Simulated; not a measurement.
System: W, space group Im-3m (No. 229).

The given structure:
```xyz
4
Lattice="-1.5772 1.5772 -1.5772 -1.5772 -1.5772 1.5772 0.0000 6.3087 6.3087" Properties=species:S:1:pos:R:3 pbc="T T T"
W     0.0000    5.5201    5.5201
W    -1.5772    0.7886    0.7886
W     0.0000    2.3658    2.3658
W    -1.5772    3.9430    3.9430
```

How it was computed, with an electronic-structure code: rigid slide of a crystal across a plane by tilting cell vector c, one fault a cell, unrelaxed, by plane-wave density functional theory with PAW datasets, free energies less that of the undisturbed cell; scalar-relativistic. Level: PBEsol, no spin polarisation.

- wave cutoff: 420 eV
- k mesh: 23×23×7
- occupations: Gaussian
- smearing width: 0.15 eV
- k shift: (0, 0, 0) (mesh steps)
- start: relaxed
- height of the cut: 0 (fraction of cell vector c)
- slip vector: (1, 1) (multiples of cell vectors a and b)

The points at slip 0.6, 0.7, 0.8 and 0.9 follow from computed ones by symmetry.

Predict the fault energy and shear traction against slip. The slip takes the values 0.0, 0.1, 0.2, 0.3, 0.4, 0.5, 0.6, 0.7, 0.8, 0.9.

The highest fault energy among the points, the barrier to rigid slip along this vector, is 5430 mJ/m² at slip 0.5; no local minimum, hence no metastable fault, shows among the points. The shear traction goes from 0 GPa at slip 0.0 to −24 GPa at 0.9, not monotonically, with a high of 58 GPa at 0.3 and a low of −58 GPa at 0.7. The spacing at cut is 2.23 Å.

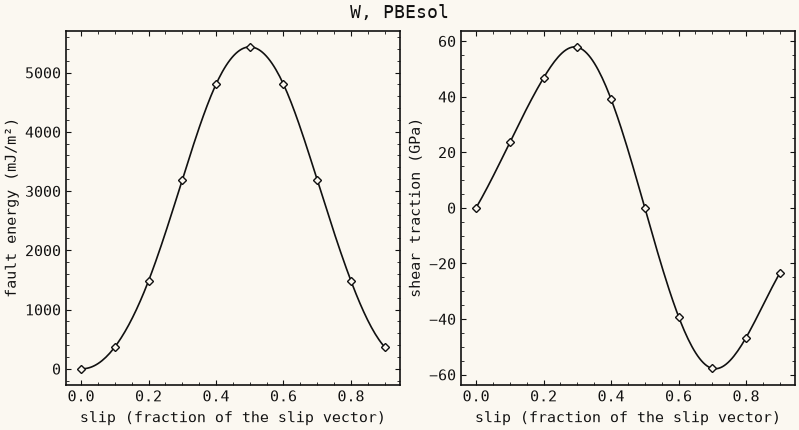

Caveats: atoms far too close at some points of the scan.

Timing: 6 of the runs behind this (PBEsol single point; inputs of 4 atoms) took 24 to 50 s of wall time each (median 42 s), on 2 threads of Arm Neoverse V1. Launch command: `dft run input.yaml --threads 2 --pin off --max-ram 5120MiB --backend cpu --events-out ev --progress --plain --runs-dir out`. The hosts were shared, so the times are rough. The program was a development build.
